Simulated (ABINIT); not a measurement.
System: rocksalt ZrN, space group Fm-3m (No. 225), 2 atoms in the primitive cell.

```xyz
2
Lattice="0.0000 2.3000 2.3000 2.3000 0.0000 2.3000 2.3000 2.3000 0.0000" Properties=species:S:1:pos:R:3 pbc="T T T"
Zr    2.3000    2.3000    2.3000
N     0.0000    0.0000    0.0000
```

Level of theory: BLYP, JTH PAW PBE v2.0, spin-orbit coupling, no magnetisation, 10×10×10 k mesh, 680 eV cutoff, Fermi-Dirac smearing of 0.05 eV; code ABINIT.

What will the band structure look like? The path is Γ–X–W–K–Γ–L–U–W–L–K.

A metal: 6 spinor bands cross the Fermi level along this path (the two partners of a degenerate pair count as two). Bands cross the Fermi level on Γ–X, X–W, W–K, K–Γ, Γ–L, L–U, U–W and L–K, and not on W–L. At K the nearest levels lie 0.71 eV below and 3.24 eV above the Fermi level.

The PAW data sets were made with another functional. Bands are joined in order of energy, so crossings between the computed points show as kinks or gaps.

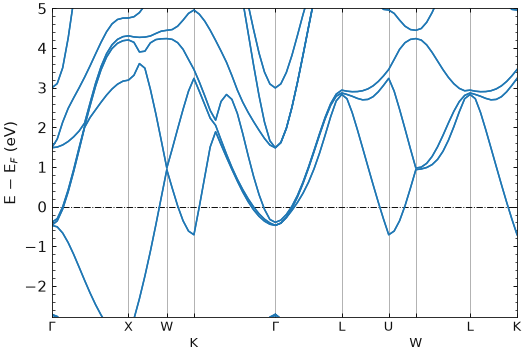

Band structure. Energies are counted from the Fermi level. The path runs straight from each named point to the next.

The BLYP band structure with spin-orbit coupling behind this (2 atoms in its input) needed 3.5 min of wall time on one thread of Arm Neoverse V2. The command was `abinit run.abi > log 2>&1`. The host was shared with other jobs.
